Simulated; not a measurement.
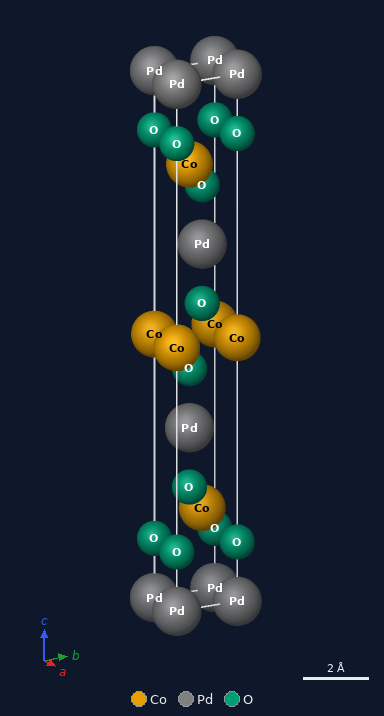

Spheres-only drawing of the structure, looking slightly off an axis. The conventional unit cell is outlined; an atom on or near a face, edge or corner is repeated at each equivalent position.

Cell: a = 2.66 Å, b = 2.66 Å, c = 16.59 Å, α = 90.00°, β = 90.00°, γ = 120.00°.

**Count the atoms and give the formula.**

CoPdO$_{2}$. The cell holds 3 Co, 3 Pd, 6 O, counting shared atoms by their share.

**What kind of lattice is this?**

Rhombohedral (trigonal R) lattice; the crystal system is trigonal.

**State the space group and its number.**

R-3m (No. 166), with Co on 3b, Pd on 3a and O on 6c.

Starting structure: a structure listed in the Materials Project. The cell was then strained or its atoms displaced on purpose. The program was used for an electronic-structure calculation on it.

At this level of theory the cell isn't at rest (compressed, at 72 GPa and force components up to 0.7 eV/Å), so its distances can differ from those at equilibrium, the more so the softer the solid.

The run behind this (4 atoms in its input) took 21 s (wall time) on 2 threads of Arm Neoverse V1, with a peak memory of 0.55 GiB. The command was `dft run input.yaml --threads 2 --pin off --max-ram 6144MiB --backend cpu --events-out ev --progress --plain --runs-dir out`. The host was shared with other jobs. The program was a development build.
